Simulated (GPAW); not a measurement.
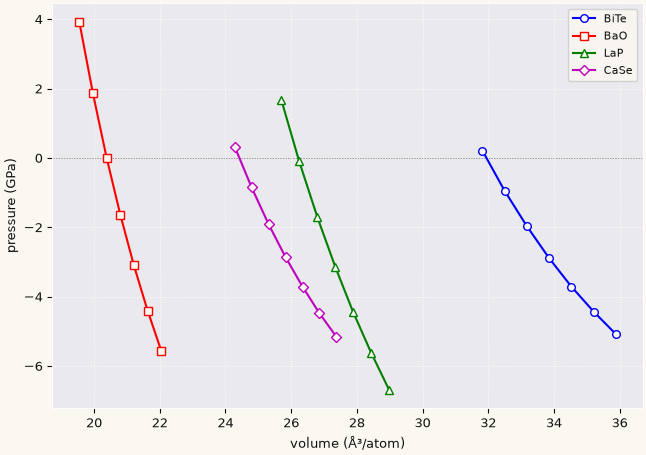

Plotted: pressure against volume, with one curve for each compound, for BaO, BiTe, CaSe and LaP (all in space group Fm-3m (No. 225)).

Computed with GPAW 26.7.0: PAW DFT in plane waves, on a grid or in atomic orbitals, no spin polarisation; energies at scaled volumes of the given cell, shape and fractions fixed, counted from the fit's minimum, third-order Birch-Murnaghan fit. Level: LDA.

- occupations: Fermi–Dirac
- smearing width: 0.05 eV
- potentials: GPAW PAW data sets (gpaw data 1.2.1)

Settings that differ: BiTe: wave cutoff 600 eV, k mesh 7×7×7; BaO: wave cutoff 800 eV, k mesh 7×7×7; LaP: wave cutoff 800 eV, k mesh 8×8×8; CaSe: wave cutoff 600 eV, k mesh 8×8×8.

Question: Order the curves by fitted equilibrium volume, smallest first.

Answer: BaO 20.404, CaSe 24.434, LaP 26.218, BiTe 31.954 Å³/atom.

Question: For BiTe: what does the pressure do across the range?

Answer: It falls from 0.21 GPa at volume 31.82 Å³/atom to −5.08 GPa at 35.89 Å³/atom, and changes sign near 31.95 Å³/atom.

Question: For BaO: read off the course of the pressure.

Answer: It falls from 3.93 GPa at volume 19.55 Å³/atom to −5.56 GPa at 22.04 Å³/atom, and changes sign near 20.38 Å³/atom.

Question: For LaP: read off the course of the pressure.

Answer: It falls from 1.68 GPa at volume 25.70 Å³/atom to −6.68 GPa at 28.98 Å³/atom, and changes sign near 26.21 Å³/atom.

Question: For CaSe: how does the pressure vary with volume?

Answer: It falls from 0.33 GPa at volume 24.28 Å³/atom to −5.16 GPa at 27.38 Å³/atom, and changes sign near 24.42 Å³/atom.

Caveats: compensation charges of f shells cut short (LaP); spin-orbit coupling left out, heavy elements (BiTe).

Time and hardware: 4 timed runs behind this (LDA equation of state; inputs of 2 atoms) took 69 s to 3.9 min of wall time each, on one thread of various AMD EPYC and Arm Neoverse processors. The hosts were shared, so the times are rough.
